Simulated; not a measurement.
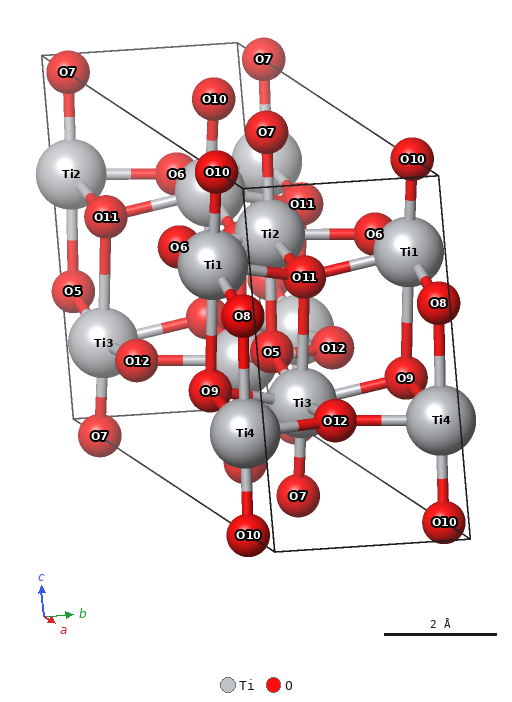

Figure 1. The structure (ball-and-stick view of the cell 2 times as large as that of the calculation, set on its symmetry axes, seen slightly off an axis; atoms are numbered from 1 in the order of the input).

# TiO$_{2}$: a changed input and its effect

System: TiO$_{2}$ (12 atoms in the cell).
Method of run A: DFT, PBEsol, plane waves, PAW, Ueff = 2 eV on Ti d, no spin polarisation.

The structure derives from a Materials Project entry. Text and figures count atoms from 1; the logs count them from 0 in places.

**The input, run A**
```yaml
crystal:
  lattice:
    - [6.0189180873, -1.8464303487, -0.0043749648]
    - [6.0189180873, 1.8464303487, -0.0043749648]
    - [-1.8907032835, 0.0, 6.3026713927]
  atoms:
    - { symbol: Ti, position: [0.8066231087, 0.8066231087, 0.7197250288] }
    - { symbol: Ti, position: [0.1010543779, 0.1010543779, 0.710237951] }
    - { symbol: Ti, position: [0.1933768913, 0.1933768913, 0.2802749712] }
    - { symbol: Ti, position: [0.8989456221, 0.8989456221, 0.289762049] }
    - { symbol: O, position: [0.0588657873, 0.0588657873, 0.3723663719] }
    - { symbol: O, position: [0.6383550372, 0.6383550372, 0.7068043956] }
    - { symbol: O, position: [0.1318215088, 0.1318215088, 0.0024944285] }
    - { symbol: O, position: [0.9411342127, 0.9411342127, 0.6276336281] }
    - { symbol: O, position: [0.7353443504, 0.7353443504, 0.3469713384] }
    - { symbol: O, position: [0.8681784912, 0.8681784912, 0.9975055715] }
    - { symbol: O, position: [0.2646556496, 0.2646556496, 0.6530286616] }
    - { symbol: O, position: [0.3616449628, 0.3616449628, 0.2931956044] }
basis:
  ecutwfc: 420
kpoints:
  mp_grid: { grid: [6, 6, 4] }
hamiltonian:
  xc: pbesol
  hubbard: { sites: [{ species: Ti, l: d, u_eff: 2.0 }], double_counting: amf }
scf:
  occupations: { method: gaussian, width: 0.02 }
output:
  forces: true
  eigenvalues: true
  stress: true
```

Launched with:
```bash
dft run input.yaml --threads 2 --pin off --max-ram 5120MiB --backend cpu --events-out ev --progress --plain --runs-dir out
```

Hardware: 2 threads of AMD EPYC (Zen 5), 32 GiB of memory available, shared host.

**Output, shortened to warnings, some set-up lines, iterations and results (run A)**
```
Basis set: ecut = 420 eV, 2741 PW (Γ), exchange–correlation on 90×90×90 points (8 copies of the dense FFT grid, shifted against one another)
Symmetry: 4 space group operations
k-points: 47 of 144
Initial density: superposition of atomic densities (chi_scale 0.1, normalization cell, long waves of neutral atoms under a Hubbard term (reshape's long-wave potential 0.07 eV rms, cloud 2.26 Å wide))
[...]
SCF iter   1: F=—  HF=-14400.353460 eV  |F-HF|=—  |Δ(HF+E_count)|=         —  Δρ=5.54e-2  dr2=4.75e0  ethr=3.10e-3  ⟨swp⟩=5.0  Hψ=10484  notcnv=0
SCF iter   2: F=—  HF=-14399.777405 eV  |F-HF|=—  |Δ(HF+E_count)|=   5.76e-1  Δρ=3.34e-2  dr2=1.65e0  ethr=3.10e-3  ⟨swp⟩=2.0  Hψ=4640  notcnv=0  defer=250
SCF iter   3: F=—  HF=-14399.655665 eV  |F-HF|=—  |Δ(HF+E_count)|=   1.22e-1  Δρ=2.41e-2  dr2=9.72e-1  ethr=1.71e-3  ⟨swp⟩=3.0  Hψ=4176  notcnv=0  defer=250
SCF iter   4: F=—  HF=-14399.486054 eV  |F-HF|=—  |Δ(HF+E_count)|=   1.70e-1  Δρ=6.39e-3  dr2=8.66e-2  ethr=1.01e-3  ⟨swp⟩=2.1  Hψ=4436  notcnv=0  defer=245
SCF iter   5: F=—  HF=-14399.499246 eV  |F-HF|=—  |Δ(HF+E_count)|=   1.32e-2  Δρ=5.19e-3  dr2=4.11e-2  ethr=9.02e-5  ⟨swp⟩=2.1  Hψ=4252  notcnv=0  defer=247
[... 5 lines ...]
SCF iter  11: F=—  HF=-14399.510221 eV  |F-HF|=—  |Δ(HF+E_count)|=   2.31e-5  Δρ=3.33e-5  dr2=2.64e-6  ethr=2.15e-8  ⟨swp⟩=2.0  Hψ=3737  notcnv=0  defer=247
SCF iter  12: F=—  HF=-14399.510224 eV  |F-HF|=—  |Δ(HF+E_count)|=   3.24e-6  Δρ=1.39e-5  dr2=3.13e-7  ethr=2.75e-9  ⟨swp⟩=2.0  Hψ=3944  notcnv=0  defer=247
SCF iter  13: F=—  HF=-14399.510225 eV  |F-HF|=—  |Δ(HF+E_count)|=   1.14e-7  Δρ=9.43e-6  dr2=1.15e-7  ethr=1.04e-10  ⟨swp⟩=12.2  Hψ=12860  notcnv=0
SCF iter  14: F=-14399.510225 eV  HF=-14399.510225 eV  |F-HF|=2.56e-9  |Δ(HF+E_count)|=  9.86e-10  Δρ=3.52e-6  dr2=1.64e-8  ethr=1.04e-10  ⟨swp⟩=4.0  Hψ=8957  notcnv=0
SCF 1 converged in 14 iterations: F = -14399.510225 eV  dr2 = 1.64e-8
SCF converged after 14 iterations
Free energy (F): -14399.510225 eV
Harris-Foulkes:  -14399.510225 eV  (|F-HF|=2.56e-9)
Internal energy: -14399.510225 eV  (E = F + TS)
E sigma→0 (E₀):  -14399.510225 eV
Fermi energy:    8.068374 eV
--- Per-component energies (eV) ---
  E_band       = -947.853829
  E_kinetic    = 2493.633589
  E_local      = -7820.921797  (includes V_loc(G=0)·N_el)
  E_nonlocal   = 402.694356
  E_hartree    = 3084.909838
  E_xc         = -973.940889
  E_vxc        = -1239.629281  (∫ρ·V_xc dr)
  E_hubbard    = -0.100703  (on-site DFT+U / exact-exchange correction)
  E_vhub       = -0.201405  (the Hubbard potential's part of the band-sum identity)
  E_paw        = -5299.880334  (= ΣΔE_a)
  E_vpaw       = -953.271357  (= ΣTr[D̂ρ^β])
  E_aug_tail   = 0.020043  (compensation charges beyond the density's cutoff)
  E_ewald      = -6286.764167
  E_core_change = 0.839841  (= ΣΔE_core)
  E_smearing   = -0.000000  (= −TS)
  E_closure    = 0.000000  (closes the sum)
  Σ components = -14399.510225   (vs F -14399.510225, Δ=0.00e0)
DFT+U double counting: amf (around mean field; hamiltonian.hubbard.double_counting)
--- Forces (eV/Å), atoms counted from 1 ---
  atom   1  Ti    -0.03002893     0.00000000     0.03139421
  atom   2  Ti     0.01175964    -0.00000000    -0.03070853
  atom   3  Ti     0.03002893    -0.00000000    -0.03139421
  atom   4  Ti    -0.01175964     0.00000000     0.03070853
  atom   5  O     -0.01954315    -0.00000000     0.02199020
  atom   6  O      0.01118910     0.00000000     0.00513662
  atom   7  O      0.00034616     0.00000000     0.03966009
  atom   8  O      0.01954315     0.00000000    -0.02199020
  atom   9  O      0.00991221     0.00000000     0.00213946
  atom  10  O     -0.00034616    -0.00000000    -0.03966009
  atom  11  O     -0.00991221    -0.00000000    -0.00213946
  atom  12  O     -0.01118910    -0.00000000    -0.00513662
  max |Σ_I F_I| component: 3.47e-18 eV/Å
--- Stress (GPa, compression-positive) ---
        3.380387       0.000000      -0.036173
        0.000000       4.157212      -0.000000
       -0.036173      -0.000000      -0.326658
  P = ⅓ Tr σ = 2.4036 GPa (24.036 kbar)
Occupation matrices written to [file]
```

The input of run B differs as follows (lines with − go, lines with + come):
```diff
+  band_path: { path: [VBM, CBM], npoints: 2 }
-  hubbard: { sites: [{ species: Ti, l: d, u_eff: 2.0 }], double_counting: amf }
+checkpoint:
+  read: start.run
+  write: ck
+  compress: false
+  write_wavefunctions: false
+  write_every: 100000
```

How does run B compare with run A?

The total energies belong to different models, so their difference says nothing on which is more stable or more accurate. The gap on the mesh goes from 2.95 to 2.87 eV. The largest force goes from 0.043 to 0.001 eV/Å. On the same kind of shared host run B took about 2.3 times as long.

**Output, shortened to warnings, some set-up lines, iterations and results (run B)**
```
Basis set: ecut = 420 eV, 2741 PW (Γ), exchange–correlation on 90×90×90 points (8 copies of the dense FFT grid, shifted against one another)
Symmetry: 4 space group operations
k-points: 47 of 144
Initial density: read from a saved state, or passed on in memory by an earlier SCF of this step, an earlier step, the calling program or the single point that the run made first
[...]
SCF iter   1: F=—  HF=-14399.417204 eV  |F-HF|=—  |Δ(HF+E_count)|=         —  Δρ=5.04e-7  dr2=1.71e-10  ethr=2.67e-8  ⟨swp⟩=4.4  Hψ=19641  notcnv=0
SCF iter   2: F=-14399.417204 eV  HF=-14399.417204 eV  |F-HF|=1.09e-10  |Δ(HF+E_count)|=   9.22e-9  Δρ=3.76e-7  dr2=1.26e-10  ethr=1.00e-12  ⟨swp⟩=7.2  Hψ=10694  notcnv=0
SCF 1 converged in 2 iterations: F = -14399.417204 eV  dr2 = 1.26e-10
NSCF: frozen V_eff on 68 k-points
NSCF: frozen V_eff on 68 k-points
NSCF: frozen V_eff on 68 k-points
NSCF: frozen V_eff on 68 k-points
NSCF: frozen V_eff on 68 k-points
NSCF: frozen V_eff on 68 k-points
NSCF: frozen V_eff on 10 k-points
NSCF: frozen V_eff on 9 k-points
NSCF: frozen V_eff on 19 k-points
NSCF: frozen V_eff on 7 k-points
NSCF: frozen V_eff on 12 k-points
NSCF: frozen V_eff on 7 k-points
NSCF: frozen V_eff on 3 k-points
SCF converged after 2 iterations
Free energy (F): -14399.417204 eV
Harris-Foulkes:  -14399.417204 eV  (|F-HF|=1.09e-10)
Internal energy: -14399.417204 eV  (E = F + TS)
E sigma→0 (E₀):  -14399.417204 eV
Fermi energy:    8.021582 eV
--- Per-component energies (eV) ---
  E_band       = -947.809389
  E_kinetic    = 2493.593745
  E_local      = -7820.732728  (includes V_loc(G=0)·N_el)
  E_nonlocal   = 402.647046
  E_hartree    = 3084.758042
  E_xc         = -973.964300
  E_vxc        = -1239.661226  (∫ρ·V_xc dr)
  E_paw        = -5299.814722  (= ΣΔE_a)
  E_vpaw       = -953.191948  (= ΣTr[D̂ρ^β])
  E_aug_tail   = 0.020040  (compensation charges beyond the density's cutoff)
  E_ewald      = -6286.764167
  E_core_change = 0.839841  (= ΣΔE_core)
  E_smearing   = -0.000000  (= −TS)
  E_closure    = 0.000000  (closes the sum)
  Σ components = -14399.417204   (vs F -14399.417204, Δ=0.00e0)
--- Forces (eV/Å), atoms counted from 1 ---
  atom   1  Ti    -0.00094616     0.00000000     0.00061991
  atom   2  Ti     0.00052849    -0.00000000     0.00038773
  atom   3  Ti     0.00094616    -0.00000000    -0.00061991
  atom   4  Ti    -0.00052849     0.00000000    -0.00038773
  atom   5  O     -0.00042063    -0.00000000    -0.00000031
  atom   6  O      0.00025260     0.00000000    -0.00020366
  atom   7  O     -0.00038040     0.00000000     0.00032536
  atom   8  O      0.00042063     0.00000000     0.00000031
  atom   9  O     -0.00023315     0.00000000    -0.00007488
  atom  10  O      0.00038040    -0.00000000    -0.00032536
  atom  11  O      0.00023315    -0.00000000     0.00007488
  atom  12  O     -0.00025260    -0.00000000     0.00020366
  max |Σ_I F_I| component: 1.08e-19 eV/Å
--- Stress (GPa, compression-positive) ---
        3.415363       0.000000      -0.002118
        0.000000       4.002670       0.000000
       -0.002118       0.000000      -0.002894
  P = ⅓ Tr σ = 2.4717 GPa (24.717 kbar)
```

**The two runs side by side**

```csv
quantity,run A,run B
outcome,converged,converged
free energy per atom (eV),−1199.9592,−1199.9514
gap on the mesh (eV),2.95,2.87
pressure (GPa),2.40,2.47
largest force (eV/Å),0.043,0.001
irreducible k-points,47,47
plane waves at Γ,2741,2741
wall time (shared host),6.7 s,16 s
```
